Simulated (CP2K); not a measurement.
# Energy of TiBr2 along an even scaling of the cell

System: TiBr2 (P-3m1, 3 atoms in the cell).
Method: Kohn-Sham DFT of a periodic cell, PBE, GTH-PBE with UZH-TZVP basis, no spin polarisation (CP2K 2026.2).

The 6 runs differ only in the geometry, by an even scaling of the cell at fixed fractional positions. The structure derives from an entry of the Crystallography Open Database.

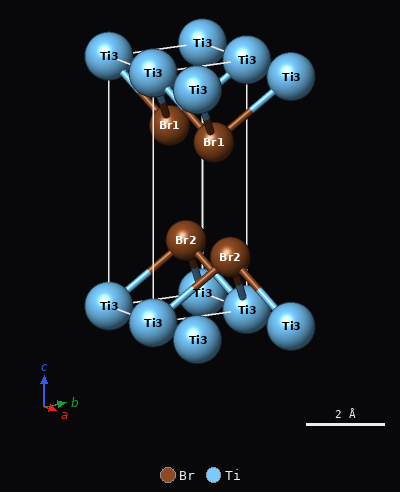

Figure 1. The structure of run 4 (ball-and-stick view of the cell of the calculation, repeated 2 × 1 × 1, seen slightly off an axis; atoms are numbered from 1 in the order of the input).

## Input of run 4
```
&GLOBAL
  PROJECT tibr2_eos
  RUN_TYPE ENERGY_FORCE
  PRINT_LEVEL LOW
&END GLOBAL
&FORCE_EVAL
  METHOD QS
  STRESS_TENSOR ANALYTICAL
  &DFT
    BASIS_SET_FILE_NAME BASIS_MOLOPT_UZH
    POTENTIAL_FILE_NAME POTENTIAL_UZH
    WFN_RESTART_FILE_NAME previous-RESTART.kp
    &MGRID
      CUTOFF 450
      REL_CUTOFF 60
      NGRIDS 5
    &END MGRID
    &QS
      METHOD GPW
      EPS_DEFAULT 1.0E-10
    &END QS
    &KPOINTS
      SCHEME MONKHORST-PACK 8 8 4
      GAMMA_CENTERED T
      SYMMETRY T
      SYMMETRY_BACKEND SPGLIB
    &END KPOINTS
    &SCF
      SCF_GUESS RESTART
      EPS_SCF 1.0E-6
      MAX_SCF 100
      ADDED_MOS 15
      CHOLESKY OFF
      EPS_EIGVAL 1.0E-7
      &DIAGONALIZATION ON
        ALGORITHM STANDARD
      &END DIAGONALIZATION
      &MIXING ON
        METHOD BROYDEN_MIXING
        ALPHA 0.4
        BETA 1.5
        NBUFFER 8
      &END MIXING
      &SMEAR ON
        METHOD FERMI_DIRAC
        ELECTRONIC_TEMPERATURE [K] 580.226
      &END SMEAR
    &END SCF
    &XC
      &XC_FUNCTIONAL
        &GGA_X_PBE
        &END GGA_X_PBE
        &GGA_C_PBE
        &END GGA_C_PBE
      &END XC_FUNCTIONAL
    &END XC
    &PRINT
      &KPOINTS ON
      &END KPOINTS
      &MULLIKEN ON
        &EACH
          QS_SCF 0
          GEO_OPT 0
          CELL_OPT 0
          MD 0
        &END EACH
        ADD_LAST NUMERIC
      &END MULLIKEN
      &MO ON
        ENERGIES T
        OCCUPATION_NUMBERS T
        &EACH
          QS_SCF 0
          GEO_OPT 0
          CELL_OPT 0
          MD 0
        &END EACH
        ADD_LAST NUMERIC
      &END MO
    &END PRINT
  &END DFT
  &SUBSYS
    &CELL
      A 3.6530338130 0.0000000000 0.0000000000
      B -1.8265169065 3.1636200829 0.0000000000
      C 0.0000000000 0.0000000000 6.5349946305
      PERIODIC XYZ
    &END CELL
    &COORD
      SCALED
      Br  0.6666666667 0.3333333333 0.7500000000
      Br  0.3333333333 0.6666666667 0.2500000000
      Ti  0.0000000000 0.0000000000 0.0000000000
    &END COORD
    &KIND Br
      BASIS_SET TZVP-MOLOPT-PBE-GTH-q7
      POTENTIAL GTH-PBE-q7
    &END KIND
    &KIND Ti
      BASIS_SET TZVP-MOLOPT-PBE-GTH-q12
      POTENTIAL GTH-PBE-q12
    &END KIND
    &PRINT
      &ATOMIC_COORDINATES ON
      &END ATOMIC_COORDINATES
      &CELL ON
      &END CELL
    &END PRINT
  &END SUBSYS
  &PRINT
    &FORCES ON
    &END FORCES
    &STRESS_TENSOR ON
    &END STRESS_TENSOR
  &END PRINT
&END FORCE_EVAL
```

Command:
```bash
OMP_NUM_THREADS=1 cp2k.psmp -i tibr2_eos.inp -o tibr2_eos.out
```

Lattice vectors (Å) and fractional positions of run 4:
```
   3.653034    0.000000    0.000000
  -1.826517    3.163620    0.000000
   0.000000    0.000000    6.534995
Br  0.666667  0.333333  0.750000
Br  0.333333  0.666667  0.250000
Ti  0.000000  0.000000  0.000000
```

Run 2 differs from it as follows:
```diff
-      A 3.6530338130 0.0000000000 0.0000000000
-      B -1.8265169065 3.1636200829 0.0000000000
-      C 0.0000000000 0.0000000000 6.5349946305
+      A 3.5799534471 0.0000000000 0.0000000000
+      B -1.7899767235 3.1003306295 0.0000000000
+      C 0.0000000000 0.0000000000 6.4042595146
```

## Results, with one run withheld

```tsv
run	volume per atom (Å³)	free energy per atom, from the lowest run given (meV)	pressure (GPa)
1	23.200	9.87	3.01
2	23.694	?	?
3	24.187	0.00	0.35
4	25.175	4.61	−1.76
5	25.668	11.44	−2.65
6	26.162	20.84	−3.44
```

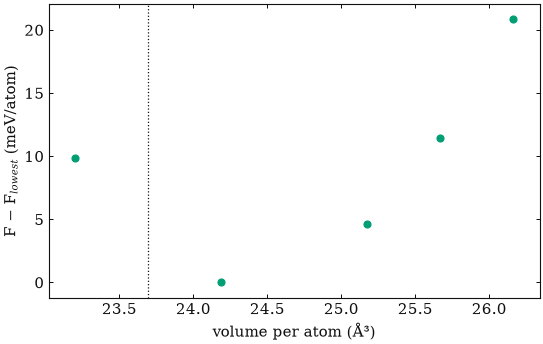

Figure 2. Free energy per atom of the runs given; the dotted line marks run 2.

Estimate the energy of run 2 from the others.

A cubic polynomial in V^(−2/3) (the Birch–Murnaghan form), fitted to the 5 runs given, misses them by at most 0.01 meV per atom. With x = V^(−2/3) − 0.11746 Å⁻², it reads F = 1.624 − 2182.1 x + 6.6633e+05 x² + 1.3488e+06 x³ (meV per atom). At run 2 it gives 2.91 meV per atom, and the run itself gives 2.81. The slope of the fit gives a pressure −dF/dV of 1.58 GPa there, and the run prints 1.60 GPa. The fit has its minimum at 24.333 Å³ per atom, where V d²F/dV² gives 55.9 GPa. Cell shape and fractional positions are held, so this is the stiffness under even scaling; the relaxed bulk modulus wasn't computed and can be far lower in a crystal of layers, chains or molecules like this one.

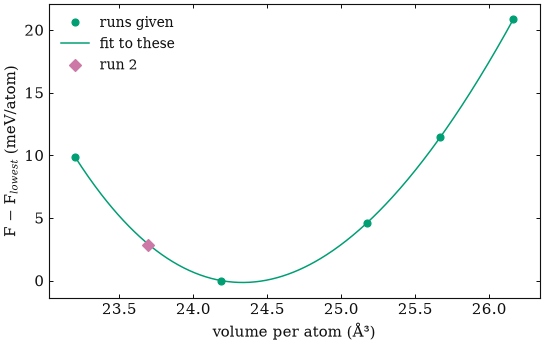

Figure 3. The fit and the withheld run.

## Some lines of the output (run 2)
```
[...]
 CELL| Volume [angstrom^3]:                                            71.081128
 CELL_REF| Volume [angstrom^3]:                                        71.081128
                        Smear method:                                FERMI_DIRAC
  Step     Update method      Time    Convergence         Total energy    Change
  Fermi energy:                                                 0.24923550509515
  Total energy:                                               -85.00997633276405
  Total energy (extrapolated to T->0):                        -85.00946295460673
 MO| E(Fermi):            0.249236 a.u.          6.782043 eV
```

Timing: 6 timed runs behind this (PBE single point; inputs of 3 atoms) took 33 to 46 s of wall time each (median 36 s), on one thread of Intel Xeon Platinum 8375C (Ice Lake). The hosts were shared with other jobs, which can slow a run.
